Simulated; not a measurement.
# Run report: HfO2, geometry relaxation (part 3 of 3)

Continued. System: HfO2 (slab, 24 atoms in the cell). Method: DFT PBE, scalar-relativistic, plane waves, PAW, no spin polarisation; cutoff 420 eV, 2×3×1 k-mesh, Gaussian smearing of 0.05 eV. The structure derives from an entry of the Crystallography Open Database. The input holds or restrains some coordinates. It belongs to a series of runs on one base structure; here: clean slab, lower planes held.

### Output, continued
```
  k-point 3: bands = ["-59.4530", "-59.4530", "-59.3916", "-59.3916", "-59.3328", "-59.3328", "-58.9193", "-58.9193", "-28.4802", "-28.4802", "-28.3162", "-28.3162", "-28.2565", "-28.2565", "-28.1188", "-28.1188", "-28.0833", "-28.0833", "-27.9939", "-27.9939", "-27.9338", "-27.9338", "-27.9058", "-27.9058", "-27.8388", "-27.8388", "-27.6078", "-27.6078", "-27.5943", "-27.5943", "-27.5771", "-27.5771", "-16.0497", "-16.0497", "-15.6995", "-15.6995", "-14.7891", "-14.7891", "-14.6455", "-14.6455",
      "-14.3797", "-14.3797", "-14.2407", "-14.2407", "-13.7687", "-13.7687", "-13.4805", "-13.4805", "-9.4028", "-9.4028", "-9.3948", "-9.3948", "-9.3936", "-9.3936", "-9.3862", "-9.3862", "-9.3570", "-9.3570", "-9.3405", "-9.3405", "-9.3316", "-9.3316", "-9.3258", "-9.3258", "-9.3093", "-9.3093", "-9.3077", "-9.3077", "-9.2636", "-9.2636", "-9.2512", "-9.2512", "-9.2307", "-9.2307", "-9.2286", "-9.2286", "-9.2210", "-9.2210", "-9.2141", "-9.2141",
      "-9.2111", "-9.2111", "-9.2069", "-9.2069", "-9.2017", "-9.2017", "-9.1803", "-9.1803", "-9.1630", "-9.1630", "-8.8096", "-8.8096", "-8.8077", "-8.8077", "-8.8049", "-8.8049", "-8.8023", "-8.8023", "-8.7978", "-8.7978", "-8.7888", "-8.7888", "-8.7664", "-8.7664", "-3.2476", "-3.2476", "-2.9518", "-2.9518", "-2.9250", "-2.9250", "-2.5401", "-2.5401", "-2.4234", "-2.4234", "-1.7378", "-1.7378", "-1.5997", "-1.5997", "-1.5065", "-1.5065",
      "-1.4343", "-1.4343", "-1.1541", "-1.1541", "-0.8880", "-0.8880", "-0.8642", "-0.8642", "-0.4137", "-0.4137", "-0.2295", "-0.2295", "0.0272", "0.0272", "0.1497", "0.1497", "0.4067", "0.4067", "0.5525", "0.5525", "0.9094", "0.9094", "1.0135", "1.0135", "1.2143", "1.2143", "1.2674", "1.2674", "1.3990", "1.3990", "2.0163", "2.0163", "5.4010", "5.4010", "5.6231", "5.6231", "6.2316", "6.2316", "6.3267", "6.3267",
      "6.4863", "6.4863", "6.6261", "6.6261", "6.7476", "6.7476", "6.9553", "6.9553", "7.0336", "7.0336", "7.2416", "7.2416", "7.5406", "7.5406", "7.7897", "7.7897", "8.1195", "8.1195", "8.5710", "8.5710", "8.8793", "8.8793", "9.1415"]
--- Relaxed structure (5 steps of the walk, 5 accepted, 0 SCFs on fresh bases) ---
  F+E_penalty+E_count = -134883.54367416 eV   max|allowed force component| = 1.357e-2 eV/Å
  atoms:
    - { symbol: Hf, position: [0.25, 0.5, 0.3737124407] }
    - { symbol: Hf, position: [0.7500000000000001, 0.5, 0.3737124407] }
    - { symbol: O, position: [0.5, 0.7500000000000001, 0.3737124407] }
    - { symbol: O, position: [0.0, 0.7500000000000001, 0.3737124407] }
    - { symbol: O, position: [0.5, 0.25, 0.3737124407] }
    - { symbol: O, position: [0.0, 0.25, 0.3737124407] }
    - { symbol: Hf, position: [0.5, 0.0, 0.4579041469] }
    - { symbol: Hf, position: [0.0, 0.0, 0.4579041469] }
    - { symbol: O, position: [0.7500000000000001, 0.25, 0.4579041469] }
    - { symbol: O, position: [0.25, 0.25, 0.4579041469] }
    - { symbol: O, position: [0.7500000000000001, 0.7500000000000001, 0.4579041469] }
    - { symbol: O, position: [0.25, 0.7500000000000001, 0.4579041469] }
    - { symbol: Hf, position: [0.7500000000000001, 0.5, 0.5516370815309507] }
    - { symbol: Hf, position: [0.25, 0.5, 0.5516370815309507] }
    - { symbol: O, position: [3.67334272531216e-35, 0.74745881407451, 0.5437662451554504] }
    - { symbol: O, position: [0.5, 0.74745881407451, 0.5437662451554504] }
    - { symbol: O, position: [-6.678804955113018e-35, 0.25254118592549, 0.5437662451554504] }
    - { symbol: O, position: [0.5, 0.25254118592549, 0.5437662451554504] }
    - { symbol: Hf, position: [-3.2559174156175966e-34, 2.9280295298506016e-34, 0.6171662361263776] }
    - { symbol: Hf, position: [0.5, 3.022482095329653e-34, 0.6171662361263776] }
    - { symbol: O, position: [0.25, 0.23993373316862268, 0.6288618634913454] }
    - { symbol: O, position: [0.7500000000000001, 0.23993373316862268, 0.6288618634913454] }
    - { symbol: O, position: [0.25, 0.7600662668313775, 0.6288618634913454] }
    - { symbol: O, position: [0.7500000000000001, 0.7600662668313775, 0.6288618634913454] }
```

### Trajectory as extended XYZ (Å, eV, eV/Å), 4 of the 5 frames kept, from step=1 to step=5
```
24
Lattice="7.2091 0.0000 0.0000 0.0000 5.0976 0.0000 0.0000 0.0000 21.4068" Properties=species:S:1:pos:R:3:forces:R:3 step=1 energy=-134882.05731
Hf    1.8023    2.5488    8.0000    0.0000   0.0000   4.2288
Hf    5.4068    2.5488    8.0000    0.0000   0.0000   4.2288
O     3.6046    3.8232    8.0000    0.0000  -1.1114  -0.9650
O     0.0000    3.8232    8.0000    0.0000  -1.1114  -0.9650
O     3.6046    1.2744    8.0000    0.0000   1.1114  -0.9650
O     0.0000    1.2744    8.0000    0.0000   1.1114  -0.9650
Hf    3.6046    0.0000    9.8023    0.0000   0.0000  -1.8012
Hf    0.0000    0.0000    9.8023    0.0000   0.0000  -1.8012
O     5.4068    1.2744    9.8023    0.0000   0.4322  -0.4343
O     1.8023    1.2744    9.8023    0.0000   0.4322  -0.4343
O     5.4068    3.8232    9.8023    0.0000  -0.4322  -0.4343
O     1.8023    3.8232    9.8023    0.0000  -0.4322  -0.4343
Hf    5.4068    2.5488   11.6046    0.0000   0.0000   1.8011
Hf    1.8023    2.5488   11.6046    0.0000   0.0000   1.8011
O     0.0000    3.8232   11.6046    0.0000   0.4322   0.4343
O     3.6046    3.8232   11.6046    0.0000   0.4322   0.4343
O     0.0000    1.2744   11.6046    0.0000  -0.4322   0.4343
O     3.6046    1.2744   11.6046    0.0000  -0.4322   0.4343
Hf    0.0000    0.0000   13.4068    0.0000   0.0000  -4.2288
Hf    3.6046    0.0000   13.4068    0.0000   0.0000  -4.2288
O     1.8023    1.2744   13.4068    0.0000  -1.1114   0.9650
O     5.4068    1.2744   13.4068    0.0000  -1.1114   0.9650
O     1.8023    3.8232   13.4068    0.0000   1.1114   0.9650
O     5.4068    3.8232   13.4068    0.0000   1.1114   0.9650
24
Lattice="7.2091 0.0000 0.0000 0.0000 5.0976 0.0000 0.0000 0.0000 21.4068" Properties=species:S:1:pos:R:3:forces:R:3 step=2 energy=-134883.30282
Hf    1.8023    2.5488    8.0000    0.0000   0.0000   4.3815
Hf    5.4068    2.5488    8.0000    0.0000   0.0000   4.3815
O     3.6046    3.8232    8.0000    0.0000  -1.0706  -0.9375
O     0.0000    3.8232    8.0000    0.0000  -1.0706  -0.9375
O     3.6046    1.2744    8.0000    0.0000   1.0706  -0.9375
O     0.0000    1.2744    8.0000    0.0000   1.0706  -0.9375
Hf    3.6046    0.0000    9.8023    0.0000   0.0000  -2.9738
Hf    0.0000    0.0000    9.8023    0.0000   0.0000  -2.9738
O     5.4068    1.2744    9.8023    0.0000   0.4252  -0.1365
O     1.8023    1.2744    9.8023    0.0000   0.4252  -0.1365
O     5.4068    3.8232    9.8023    0.0000  -0.4252  -0.1365
O     1.8023    3.8232    9.8023    0.0000  -0.4252  -0.1365
Hf    5.4068    2.5488   11.6874    0.0000   0.0000   1.4754
Hf    1.8023    2.5488   11.6874    0.0000   0.0000   1.4754
O     0.0000    3.8112   11.5792    0.0000   0.0768   0.3504
O     3.6046    3.8112   11.5792    0.0000   0.0768   0.3504
O     0.0000    1.2864   11.5792    0.0000  -0.0768   0.3504
O     3.6046    1.2864   11.5792    0.0000  -0.0768   0.3504
Hf    0.0000    0.0000   13.2070    0.0000   0.0000  -0.1026
Hf    3.6046    0.0000   13.2070    0.0000   0.0000  -0.1026
O     1.8023    1.2142   13.4650    0.0000   0.3468  -0.6668
O     5.4068    1.2142   13.4650    0.0000   0.3468  -0.6668
O     1.8023    3.8834   13.4650    0.0000  -0.3468  -0.6668
O     5.4068    3.8834   13.4650    0.0000  -0.3468  -0.6668
24
Lattice="7.2091 0.0000 0.0000 0.0000 5.0976 0.0000 0.0000 0.0000 21.4068" Properties=species:S:1:pos:R:3:forces:R:3 step=4 energy=-134883.54331
Hf    1.8023    2.5488    8.0000    0.0000   0.0000   4.6007
Hf    5.4068    2.5488    8.0000    0.0000   0.0000   4.6007
O     3.6046    3.8232    8.0000    0.0000  -0.9969  -0.8630
O     0.0000    3.8232    8.0000    0.0000  -0.9969  -0.8630
O     3.6046    1.2744    8.0000    0.0000   0.9969  -0.8630
O     0.0000    1.2744    8.0000    0.0000   0.9969  -0.8630
Hf    3.6046    0.0000    9.8023    0.0000   0.0000  -3.2740
Hf    0.0000    0.0000    9.8023    0.0000   0.0000  -3.2740
O     5.4068    1.2744    9.8023    0.0000   0.3763   0.1929
O     1.8023    1.2744    9.8023    0.0000   0.3763   0.1929
O     5.4068    3.8232    9.8023    0.0000  -0.3763   0.1929
O     1.8023    3.8232    9.8023    0.0000  -0.3763   0.1929
Hf    5.4068    2.5488   11.8083    0.0000   0.0000  -0.0340
Hf    1.8023    2.5488   11.8083    0.0000   0.0000  -0.0340
O     0.0000    3.8108   11.6396    0.0000  -0.0098  -0.0027
O     3.6046    3.8108   11.6396    0.0000  -0.0098  -0.0027
O     0.0000    1.2868   11.6396    0.0000   0.0098  -0.0027
O     3.6046    1.2868   11.6396    0.0000   0.0098  -0.0027
Hf    0.0000    0.0000   13.2104    0.0000   0.0000  -0.0204
Hf    3.6046    0.0000   13.2104    0.0000   0.0000  -0.0204
O     1.8023    1.2255   13.4590    0.0000  -0.0504   0.0342
O     5.4068    1.2255   13.4590    0.0000  -0.0504   0.0342
O     1.8023    3.8721   13.4590    0.0000   0.0504   0.0342
O     5.4068    3.8721   13.4590    0.0000   0.0504   0.0342
24
Lattice="7.2091 0.0000 0.0000 0.0000 5.0976 0.0000 0.0000 0.0000 21.4068" Properties=species:S:1:pos:R:3:forces:R:3 step=5 energy=-134883.54367
Hf    1.8023    2.5488    8.0000    0.0000   0.0000   4.6036
Hf    5.4068    2.5488    8.0000    0.0000   0.0000   4.6036
O     3.6046    3.8232    8.0000    0.0000  -0.9972  -0.8640
O     0.0000    3.8232    8.0000    0.0000  -0.9972  -0.8640
O     3.6046    1.2744    8.0000    0.0000   0.9972  -0.8640
O     0.0000    1.2744    8.0000    0.0000   0.9972  -0.8640
Hf    3.6046    0.0000    9.8023    0.0000   0.0000  -3.2599
Hf    0.0000    0.0000    9.8023    0.0000   0.0000  -3.2599
O     5.4068    1.2744    9.8023    0.0000   0.3768   0.1931
O     1.8023    1.2744    9.8023    0.0000   0.3768   0.1931
O     5.4068    3.8232    9.8023    0.0000  -0.3768   0.1931
O     1.8023    3.8232    9.8023    0.0000  -0.3768   0.1931
Hf    5.4068    2.5488   11.8088    0.0000   0.0000   0.0102
Hf    1.8023    2.5488   11.8088    0.0000   0.0000   0.0102
O     0.0000    3.8103   11.6403    0.0000  -0.0027  -0.0020
O     3.6046    3.8103   11.6403    0.0000  -0.0027  -0.0020
O     0.0000    1.2874   11.6403    0.0000   0.0027  -0.0020
O     3.6046    1.2874   11.6403    0.0000   0.0027  -0.0020
Hf    0.0000    0.0000   13.2116    0.0000   0.0000  -0.0078
Hf    3.6046    0.0000   13.2116    0.0000   0.0000  -0.0078
O     1.8023    1.2231   13.4619    0.0000   0.0136  -0.0002
O     5.4068    1.2231   13.4619    0.0000   0.0136  -0.0002
O     1.8023    3.8745   13.4619    0.0000  -0.0136  -0.0002
O     5.4068    3.8745   13.4619    0.0000  -0.0136  -0.0002
```

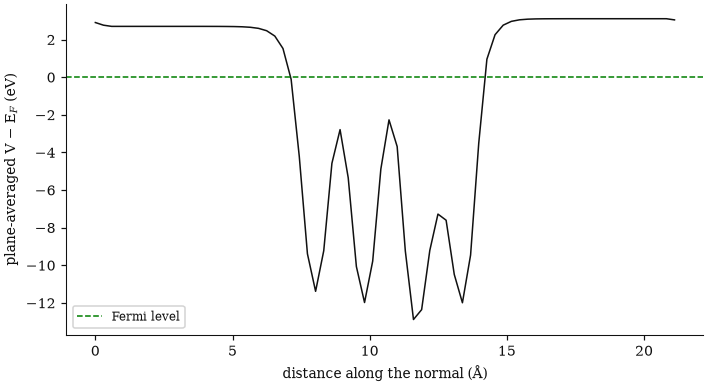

Figure 1. Plane average of the electrostatic potential energy of an electron across the cell, from the Fermi level. The vacuum level lies 3.11 eV above the Fermi level on the upper side and 2.71 eV on the lower.

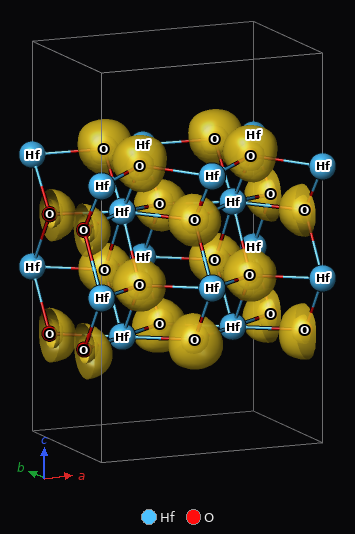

Figure 2. Isosurface of the electron localisation function at 0.75 (yellow), seen slightly off an axis. Only the valence region is drawn (cores and ρ < 0.01 e/Å³ removed). Sticks mark near contacts. Profiles from the grid: Hf–O (2.03 Å): the ELF peaks at about 0.80 in the valence shell of O, 0.6 Å from its nucleus, and drops to about 0.25 between the two atoms. Hf–O (2.12 Å): the ELF peaks at about 0.85 in the valence shell of O, 0.6 Å from its nucleus, and drops to about 0.20 between the two atoms. The plotted fields are those of the smooth pseudo-waves, so they aren't physical inside the PAW spheres.

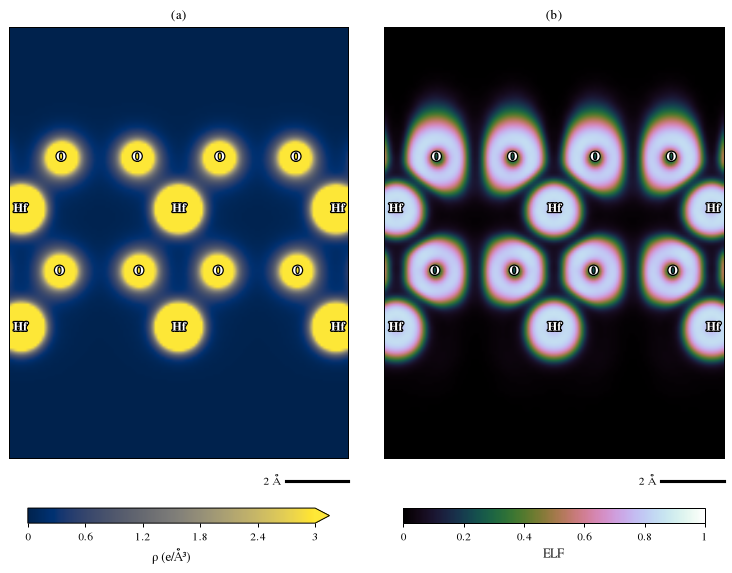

Figure 3. (a) valence charge density (pseudo); (b) ELF on the (100) plane of the calculation cell, a cut from vacuum to vacuum. Hf–O (2.12 Å): the density is about 0.72 e/Å³ at the midpoint; the ELF peaks at about 0.85 in the valence shell of O, 0.6 Å from its nucleus, and drops to about 0.20 between the two atoms. Hf–O (2.21 Å): ρ at the midpoint is about 0.57 e/Å³; the ELF is about 0.20 at the midpoint. The density dies away to nearly zero in the vacuum. The strong features right at Hf lie inside the PAW spheres (semicore, d or f shells) and say nothing about bonding.

This output came from the following input.

### The input
```yaml
crystal:
  lattice:
    - [7.2091113505, 0.0, 0.0]
    - [0.0, 5.0976115223, 0.0]
    - [0.0, 0.0, 21.4068335129]
  atoms:
    - { symbol: Hf, position: [0.25, 0.5, 0.3737124407] }
    - { symbol: Hf, position: [0.75, 0.5, 0.3737124407] }
    - { symbol: O, position: [0.5, 0.75, 0.3737124407] }
    - { symbol: O, position: [0.0, 0.75, 0.3737124407] }
    - { symbol: O, position: [0.5, 0.25, 0.3737124407] }
    - { symbol: O, position: [0.0, 0.25, 0.3737124407] }
    - { symbol: Hf, position: [0.5, 0.0, 0.4579041469] }
    - { symbol: Hf, position: [0.0, 0.0, 0.4579041469] }
    - { symbol: O, position: [0.75, 0.25, 0.4579041469] }
    - { symbol: O, position: [0.25, 0.25, 0.4579041469] }
    - { symbol: O, position: [0.75, 0.75, 0.4579041469] }
    - { symbol: O, position: [0.25, 0.75, 0.4579041469] }
    - { symbol: Hf, position: [0.75, 0.5, 0.5420958531] }
    - { symbol: Hf, position: [0.25, 0.5, 0.5420958531] }
    - { symbol: O, position: [0.0, 0.75, 0.5420958531] }
    - { symbol: O, position: [0.5, 0.75, 0.5420958531] }
    - { symbol: O, position: [0.0, 0.25, 0.5420958531] }
    - { symbol: O, position: [0.5, 0.25, 0.5420958531] }
    - { symbol: Hf, position: [0.0, 0.0, 0.6262875593] }
    - { symbol: Hf, position: [0.5, 0.0, 0.6262875593] }
    - { symbol: O, position: [0.25, 0.25, 0.6262875593] }
    - { symbol: O, position: [0.75, 0.25, 0.6262875593] }
    - { symbol: O, position: [0.25, 0.75, 0.6262875593] }
    - { symbol: O, position: [0.75, 0.75, 0.6262875593] }
basis:
  ecutwfc: 420
kpoints:
  mp_grid: { grid: [2, 3, 1] }
hamiltonian:
  xc: pbe
scf:
  occupations: { method: gaussian, width: 0.05 }
output:
  forces: true
  eigenvalues: true
  write_density: true
  write_potential: true
  elf: true
  volumetric_format: npy
relax:
  adjacent_minimum: "off"
  f_tol: 0.03
  max_steps: 70
  constraints: [{ sites: [0, 1, 2, 3, 4, 5, 6, 7, 8, 9, 10, 11] }]
efield:
  axis: 3
  dipole_correction: true
  ramp_width: 0.04
```

Command:
```bash
dft run input.yaml --threads 4 --pin off --max-ram 10240MiB --backend cpu --events-out ev --progress --plain --runs-dir out
```

### Results in brief

| quantity | value |
| --- | --- |
| outcome | converged under the restraints of the input |
| electrons treated | 304 |
| free energy | −134883.5437 eV |
| vacuum level above the Fermi level, top face | 3.11 eV |
| vacuum level above the Fermi level, bottom face | 2.71 eV |
| Fermi energy | 3.960 eV |
| gap on the k-point mesh | 1.66 eV |
| final volume | 786.69 Å³ |
| vacuum level above the Fermi level (upper face) | 3.11 eV |
| largest force (length of the vector) at the end, held atoms and coordinates included | 4.604 eV/Å |
| hardware | 4 threads of AMD EPYC (Zen 5), 32 GiB of memory available, shared host |
| wall time | 33 s (CPU time 1.7 min) |
| peak memory | 2.3 GiB |

Warnings of the run: the exchange-correlation potential is rough where the density is thin. Spin–orbit coupling is left out, which matters for Hf.
